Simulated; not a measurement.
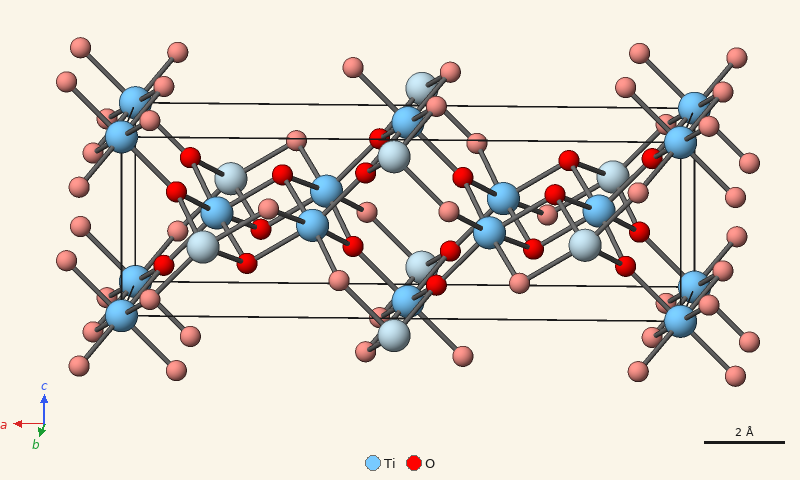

We look at a ball-and-stick model of the crystal from a general direction. The frame is the conventional unit cell; atoms at its boundary are shown with their periodic copies. The first bonded neighbours in the surrounding cells are also shown, in fainter colours.

Size of the cell: a = 14.16 Å, b = 2.96 Å, c = 4.70 Å, α = 90.00°, β = 91.47°, γ = 90.00°.

Bonds shown: O–Ti up to 2.46 Å (cut-off distances).

The composition is TiO$_{2}$.

What lattice type does the structure have?

Answer. Base-centred monoclinic.

Determine the space group.

Answer. C2/m (No. 12), with Ti on 4i, Ti on 2a, O on 4i, O on 4i and O on 4i.

Give the coordination environment of O.

Answer. Each O has three Ti at about 1.9 Å.

How many neighbours does Ti have, and of what kind?

Answer. Six O in a distorted octahedral arrangement at about 1.9 Å. Some metal-metal contacts may not be counted.

Is the bonded network molecular, chain-like, layered or three-dimensional?

Answer. The bonds build a three-dimensional framework.

Origin of the cell: a structure listed in the Materials Project. Earlier steps of the study, as a rule a relaxation of our own, may have changed the cell and positions, so they can lie some per cent off the listed ones. The program was used for an electronic-structure calculation on it.

The HSE06 single point behind this (9 atoms in its input) took 7.7 min (wall time) on 4 threads of Intel Xeon Platinum 8175M (Skylake/Cascade Lake), with a peak memory of 5.2 GiB. Command: `dft run input.yaml --threads 4 --pin off --max-ram 6451MiB --backend cpu --events-out ev --progress --plain --runs-dir out`. The host was shared, so the time is rough. The program was a development build.
